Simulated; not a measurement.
# Field-gradient calculation, with input and output: Zr$_{3}$N$_{4}$ (part 1 of 2)

- system: Zr$_{3}$N$_{4}$ (I-43d, 14 atoms in the cell)
- method: DFT, r2SCAN, plane-wave PAW, default files, scalar-relativistic, frozen cores, no spin polarisation

The structure derives from a Materials Project entry. It belongs to a series of runs on one base structure; here: functional r2SCAN.

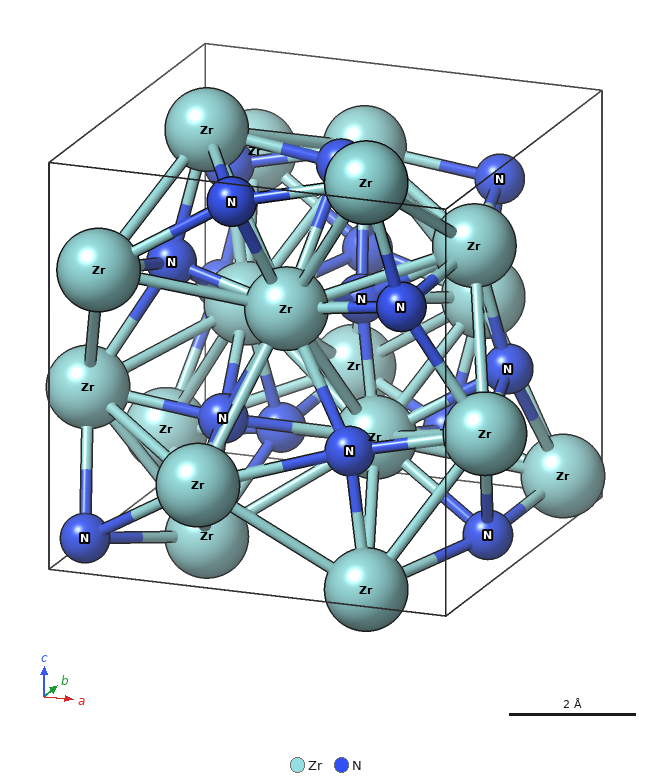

**Figure 1.** The structure (ball-and-stick view of the cell 2 times as large as that of the calculation, set on its symmetry axes, seen slightly off an axis).

Results in brief:

| quantity | value |
| --- | --- |
| outcome | converged |
| space group (tolerance 0.01 Å) | I-43d (220) |
| electrons treated | 112 |
| free energy | −28273.1561 eV |
| Fermi energy | 16.390 eV |
| gap on the k-point mesh | 1.01 eV |
| pressure | −0.20 GPa |
| field gradient V_zz (10²¹ V/m²) | Zr 12.43, Zr 12.43, Zr 12.43, Zr 12.43, Zr 12.43, Zr 12.43, N 0.82, N 0.82 (the first 8 of 14 sites) |
| largest force (length of the vector), held atoms and coordinates included | 0.020 eV/Å |
| hardware | 1 thread of AMD EPYC (Zen 5), 64 GiB of memory available, shared host |
| wall time | 12 s |
| peak memory | 0.81 GiB |

Remarks:

Warnings of the run: the field gradients leave out spin–orbit coupling.

Input file:
```yaml
crystal:
  lattice:
    - [-3.3875855465, 3.3875855465, 3.3875855465]
    - [3.3875855465, -3.3875855465, 3.3875855465]
    - [3.3875855465, 3.3875855465, -3.3875855465]
  atoms:
    - { symbol: Zr, position: [0.875, 0.125, 0.75] }
    - { symbol: Zr, position: [0.375, 0.25, 0.625] }
    - { symbol: Zr, position: [0.125, 0.75, 0.875] }
    - { symbol: Zr, position: [0.75, 0.875, 0.125] }
    - { symbol: Zr, position: [0.25, 0.625, 0.375] }
    - { symbol: Zr, position: [0.625, 0.375, 0.25] }
    - { symbol: "N", position: [0.63032569, 0.63032569, 0.63032569] }
    - { symbol: "N", position: [0.5, 0.0, 0.36967431] }
    - { symbol: "N", position: [0.0, 0.36967431, 0.5] }
    - { symbol: "N", position: [0.36967431, 0.5, 0.0] }
    - { symbol: "N", position: [0.0, 0.86967431, 0.5] }
    - { symbol: "N", position: [0.86967431, 0.5, 0.0] }
    - { symbol: "N", position: [0.13032569, 0.13032569, 0.13032569] }
    - { symbol: "N", position: [0.5, 0.0, 0.86967431] }
kpoints:
  mp_grid: { grid: [6, 6, 6] }
scf:
  occupations: { method: fermi_dirac, width: 0.02 }
hamiltonian:
  xc: r2scan
  pseudopotentials: { kind: paw, frozen_core: stored }
output:
  forces: true
  stress: true
  populations: true
  efg: { quadrupole_moments_barn: { Zr: -0.176, "N": 0.02044 } }
  write_density: true
  write_potential: true
  elf: true
  volumetric_format: npy
```

Command:
```bash
dft run input.yaml --threads 1 --pin off --max-ram 3072MiB --backend cpu --events-out ev --progress --plain --runs-dir out
```

Output:
```
Zr: output.efg is read without spin–orbit coupling, which moves field gradients at and beside such atoms by some per cent and up to a factor of two; PAW files take it under magnetization.noncollinear and magnetization.spin_orbit
Engine: dft, x86_64-unknown-linux-gnu
Pseudopotentials: kind: paw
Pseudopotential: Zr, paw, valence charge 12, recommended cutoff 500 eV (meta_gga), Zr.paw
Pseudopotential: N, paw, valence charge 5, recommended cutoff 500 eV (meta_gga), N.paw
Functional definition: r2SCAN
  parameter k0 = 0.174
  parameter k1 = 0.065
  parameter a1 = 4.9479
  exchange = r2scan_x(k0 = k0, k1 = k1, a1 = a1)
  correlation = r2scan_c
Crystal: 14 atoms, lattice volume = 155.500 Å³
Basis set: ecut = 500 eV, 3997 PW (Γ), exchange–correlation on 180×180×180 points (64 copies of the dense FFT grid, shifted against one another)
Bands: 70, of which v1, the nominal top of the filled ones, is band 56 counted from 1 (55 counted from 0)
Symmetry: 24 space group operations
Space group: I-43d (ITA 220), of the structure as read, at distance tolerance 5.4e-5 Å
k-points: 16 of 216 (time reversal used)
Non-local potential: Zr, projectors of the file, l = 0: 3, l = 1: 2, l = 2: 2, l = 3: 2
Non-local potential: N, projectors of the file, l = 0: 2, l = 1: 2, l = 2: 1
PAW form: soft (Blöchl's): semilocal exchange-correlation on the pseudo side does not see the compensation charge
PAW frozen core: Zr, as the file was generated: the input asks for it (`frozen_core: stored`)
PAW frozen core: N, as the file was generated: the input asks for it (`frozen_core: stored`)
PAW one-centre angular grid: Zr, 590 points (default); XC on 160 Gauss nodes
PAW one-centre angular grid: N, 302 points (default); XC on 160 Gauss nodes
Initial density: superposition of atomic densities (neutral atoms: chi_scale 0, normalization atom), corrected by the library's trained network
Initial wavefunctions: pseudopotential atomic-orbital guess
Functional: x = r2scan, c = r2scan; τ floored in thin density (d = 2e-4 eV/Å³)
SCF iter   1: F=—  HF=-28272.731564 eV  |F-HF|=—  |Δ(HF+E_count)|=         —  Δρ=1.66e-2  dr2=5.78e-1  dr2_τ=9.98e-1  ethr=1.77e-3  ⟨swp⟩=5.1  Hψ=4213  notcnv=0  defer=13
preconditioner: auto → Resta (q_TF=auto, 2.583 Å⁻¹)  ε∞=3.9  [insulator: Δε(μ)=1.181 eV  Ē_g=17.581 eV  σ=0.020 eV  W_gap=1.00  n_scr=42 (ndim 8)  ℏωp=29.8 eV  f_vac=0.000  D(μ)=0.00/eV (n_scr^D=0)  ε∞_Penn≈3.9]
SCF iter   2: F=—  HF=-28273.149286 eV  |F-HF|=—  |Δ(HF+E_count)|=   4.18e-1  Δρ=7.27e-3  dr2=3.47e-2  dr2_τ=2.02e-2  ethr=5.16e-4  ⟨swp⟩=2.0  Hψ=1897  notcnv=0  defer=134
SCF iter   3: F=—  HF=-28273.153972 eV  |F-HF|=—  |Δ(HF+E_count)|=   4.69e-3  Δρ=3.43e-3  dr2=7.93e-3  dr2_τ=8.41e-4  ethr=3.09e-5  ⟨swp⟩=3.0  Hψ=1949  notcnv=0  defer=134
SCF iter   4: F=—  HF=-28273.155763 eV  |F-HF|=—  |Δ(HF+E_count)|=   1.79e-3  Δρ=4.00e-4  dr2=1.25e-4  dr2_τ=3.31e-5  ethr=7.08e-6  ⟨swp⟩=3.0  Hψ=1970  notcnv=0  defer=134
SCF iter   5: F=—  HF=-28273.155837 eV  |F-HF|=—  |Δ(HF+E_count)|=   7.45e-5  Δρ=9.86e-5  dr2=1.58e-5  dr2_τ=1.07e-6  ethr=1.12e-7  ⟨swp⟩=2.0  Hψ=1474  notcnv=0  defer=134
SCF iter   6: F=—  HF=-28273.156053 eV  |F-HF|=—  |Δ(HF+E_count)|=   2.16e-4  Δρ=2.96e-5  dr2=1.72e-6  dr2_τ=1.46e-7  ethr=1.41e-8  ⟨swp⟩=2.0  Hψ=1498  notcnv=0  defer=134
SCF iter   7: F=-28273.156052 eV  HF=-28273.156053 eV  |F-HF|=4.32e-8  |Δ(HF+E_count)|=   2.38e-7  Δρ=6.32e-6  dr2=7.16e-8  dr2_τ=1.68e-9  ethr=8.93e-11  ⟨swp⟩=13.3  Hψ=8279  notcnv=0
SCF 1 converged in 7 iterations: F = -28273.156052 eV  dr2 = 7.16e-8
  greatest PAW one-centre occupation: 0.990 electrons in one spin orbital (limit 2), on the Zr atom at site 3 (counted from 0), in its partial waves of l = 1
```

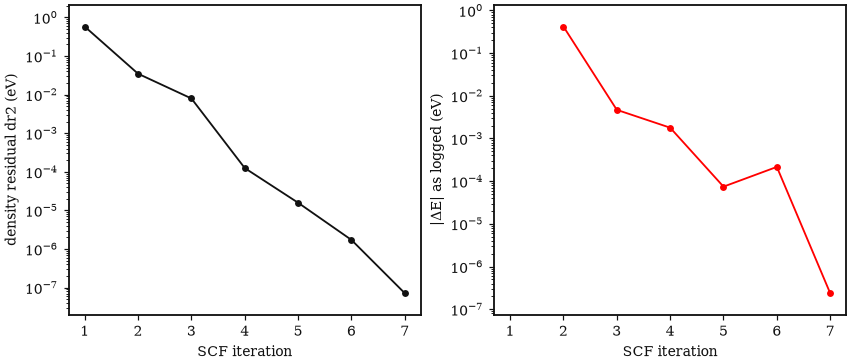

**Figure 2.** Convergence of the self-consistent field: density residual dr2 and size of the energy change against the SCF iteration. The residual falls at every step.

```
SCF converged after 7 iterations
Free energy (F): -28273.156052 eV
Harris-Foulkes:  -28273.156053 eV  (|F-HF|=4.32e-8)
Internal energy: -28273.156052 eV  (E = F + TS)
E sigma→0 (E₀):  -28273.156052 eV
Fermi energy:    16.390178 eV
--- Per-component energies (eV) ---
  E_band       = -200.805736
  E_kinetic    = 3063.259721
  E_local      = -3889.660680  (includes V_loc(G=0)·N_el)
  E_nonlocal   = 815.833339
  E_hartree    = 1145.647215
  E_xc         = -1428.749288
  E_vxc        = -1964.328866  (∫ρ·V_xc dr)
  E_paw        = -18847.708428  (= ΣΔE_a)
  E_vpaw       = -629.761552  (= ΣTr[D̂ρ^β])
  E_aug_tail   = 0.000170  (compensation charges beyond the density's cutoff)
  E_vtau       = 112.555384  (kinetic-family band-sum trace: ∫τ·v_τ [+ j·A + Jᵃ·Aᵃ] dr)
  E_ewald      = -9131.778102
  E_smearing   = -0.000000  (= −TS)
  E_closure    = 0.000000  (closes the sum)
  Σ components = -28273.156052   (vs F -28273.156052, Δ=0.00e0)
--- Forces (eV/Å), atoms counted from 1 ---
  atom   1  Zr    -0.00000000     0.00000000     0.00000000
  atom   2  Zr     0.00000000     0.00000000    -0.00000000
  atom   3  Zr    -0.00000000    -0.00000000    -0.00000000
  atom   4  Zr     0.00000000    -0.00000000     0.00000000
  atom   5  Zr     0.00000000     0.00000000     0.00000000
  atom   6  Zr     0.00000000     0.00000000     0.00000000
  atom   7  N     -0.01172386    -0.01172386    -0.01172386
  atom   8  N      0.01172386     0.01172386    -0.01172386
  atom   9  N      0.01172386    -0.01172386     0.01172386
  atom  10  N     -0.01172386     0.01172386     0.01172386
  atom  11  N      0.01172386    -0.01172386     0.01172386
  atom  12  N     -0.01172386     0.01172386     0.01172386
  atom  13  N     -0.01172386    -0.01172386    -0.01172386
  atom  14  N      0.01172386     0.01172386    -0.01172386
  max |Σ_I F_I| component: 5.72e-17 eV/Å
--- Stress (GPa, compression-positive) ---
       -0.195086       0.000000       0.000000
       -0.000000      -0.195086       0.000000
        0.000000       0.000000      -0.195086
  P = ⅓ Tr σ = -0.1951 GPa (-1.951 kbar)
--- PAW observables at the nuclei: V_zz in 10²¹ V/m², potentials from the cell's mean, atoms counted from 1 ---
  atom   1  Zr V_zz =   +12.427141   η = 0.0000   by run symmetry: allowed   C_q = -52.8857 MHz
            electrostatic potential = -5929.662579 V   contact ρ = none
  atom   2  Zr V_zz =   +12.427141   η = 0.0000   by run symmetry: allowed   C_q = -52.8857 MHz
            electrostatic potential = -5929.662579 V   contact ρ = none
  atom   3  Zr V_zz =   +12.427141   η = 0.0000   by run symmetry: allowed   C_q = -52.8857 MHz
            electrostatic potential = -5929.662579 V   contact ρ = none
  atom   4  Zr V_zz =   +12.427141   η = 0.0000   by run symmetry: allowed   C_q = -52.8857 MHz
            electrostatic potential = -5929.662579 V   contact ρ = none
  atom   5  Zr V_zz =   +12.427141   η = 0.0000   by run symmetry: allowed   C_q = -52.8857 MHz
            electrostatic potential = -5929.662579 V   contact ρ = none
  atom   6  Zr V_zz =   +12.427141   η = 0.0000   by run symmetry: allowed   C_q = -52.8857 MHz
            electrostatic potential = -5929.662579 V   contact ρ = none
  atom   7  N  V_zz =    +0.817748   η = 0.0000   by run symmetry: allowed   C_q = +0.4042 MHz
            electrostatic potential = -524.045989 V   contact ρ = none
  atom   8  N  V_zz =    +0.817748   η = 0.0000   by run symmetry: allowed   C_q = +0.4042 MHz
            electrostatic potential = -524.045989 V   contact ρ = none
  atom   9  N  V_zz =    +0.817748   η = 0.0000   by run symmetry: allowed   C_q = +0.4042 MHz
            electrostatic potential = -524.045989 V   contact ρ = none
  atom  10  N  V_zz =    +0.817748   η = 0.0000   by run symmetry: allowed   C_q = +0.4042 MHz
            electrostatic potential = -524.045989 V   contact ρ = none
  atom  11  N  V_zz =    +0.817748   η = 0.0000   by run symmetry: allowed   C_q = +0.4042 MHz
            electrostatic potential = -524.045989 V   contact ρ = none
  atom  12  N  V_zz =    +0.817748   η = 0.0000   by run symmetry: allowed   C_q = +0.4042 MHz
            electrostatic potential = -524.045989 V   contact ρ = none
  atom  13  N  V_zz =    +0.817748   η = 0.0000   by run symmetry: allowed   C_q = +0.4042 MHz
            electrostatic potential = -524.045989 V   contact ρ = none
  atom  14  N  V_zz =    +0.817748   η = 0.0000   by run symmetry: allowed   C_q = +0.4042 MHz
            electrostatic potential = -524.045989 V   contact ρ = none
--- Band table (eV; the first three rows and the last of 16) ---
  k-point 0: bands = ["-34.4857", "-34.3488", "-34.3488", "-34.3488", "-34.3031", "-34.3031", "-12.2985", "-12.2985", "-12.2985", "-12.1994", "-12.1994", "-12.1994", "-12.1056", "-11.6912", "-11.6912", "-11.6912", "-11.6464", "-11.6464", "-11.4233", "-11.4233", "-11.4233", "-11.4067", "-11.4067", "-11.4067", "-0.1808", "0.7754", "2.2684", "2.2684", "2.2684", "2.3178", "2.3178", "2.3178", "10.1063", "10.1063", "10.1269", "10.1269", "10.1269", "11.0076", "11.0076", "11.3654", "12.3805", "12.3805", "12.3805", "13.1766", "13.3114", "13.3114", "13.3114", "14.1292", "14.1292", "14.1292", "14.5505", "14.5505", "14.5505", "15.8822", "15.8822", "15.8822", "16.8899", "16.8899", "17.5734", "17.5734", "17.5734", "19.5237", "19.5237", "19.5237", "20.5947", "20.5947", "20.5947", "20.8824", "20.8824", "20.8824"]
```
